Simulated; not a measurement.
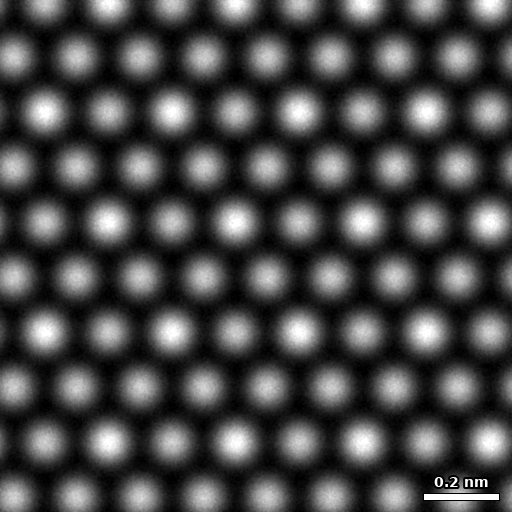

Z-contrast image of Cu₂O (Pn-3m, No. 224). Simulation: incoherent imaging, intensity Z^1.7 per atom, probe width 1.00 Å, thin sample. The probe carries 15 % of its weight in a tail 2.5 times as wide. Shot noise was added. Structure: the input geometry of a calculation.

```
O Cu
1.0
     4.25800    0.00000    0.00000
     0.00000    4.25800    0.00000
     0.00000    0.00000    4.25800
O Cu
2 4
Direct
  0.00000 0.00000 0.00000
  0.50000 0.50000 0.50000
  0.25000 0.25000 0.25000
  0.25000 0.75000 0.75000
  0.75000 0.75000 0.25000
  0.75000 0.25000 0.75000
```

Which beam direction gives this image, [110], [210], [221] or [111]? (Directions equivalent by symmetry count as one.)

Answer. [111]. The projected cells are 3.01 × 4.26 Å, 90° for [110]; 1.90 × 2.33 Å, 114° for [210]; 1.00 × 3.01 Å, 90° for [221]; 3.48 × 3.48 Å, 120° for [111], and the image repeats as the [111] one does.

The run behind this (6 atoms in its input) needed 9.6 s of wall time on 2 threads (processor not recorded). The program was a development build.
